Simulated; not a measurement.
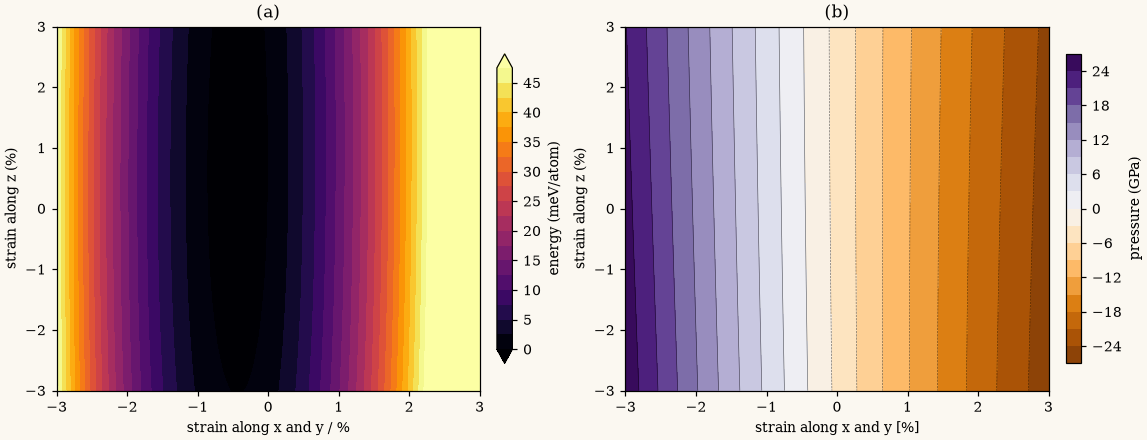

C (Fmmm, No. 69; 2 atoms in the cell). The cell is strained homogeneously, by one strain along x and y and another along z, with fractional coordinates fixed (x along [1 0 0], z along [0 0 1] of the conventional cell). First axis: strain along x and y. Second axis: strain along z. The scan uses a 5 × 5 grid. Points are written as (first, second). All energies are given in meV/atom relative to the lowest grid point. The reference cell is the one listed in the database, not relaxed at this level. Level of theory: DFT LDA, scalar-relativistic, plane waves, PAW. Settings: cutoff 420 eV, k-mesh 14×14×14, gaussian smearing 0.05 eV, no spin polarisation.

Panel (a) is the energy and panel (b) the computed pressure on the same grid.

The picture shows filled contours, one colour for all values above the top of the scale. Between grid points the surface is interpolated.

How does the pressure vary over the map, and what is it at the lowest grid point?

Answer. It runs from −25.8 GPa at (3.0 %, −3.0 %) to 26.1 GPa at (−3.0 %, −3.0 %). At the lowest grid point, (0.0 %, 1.5 %), it is −3.9 GPa.
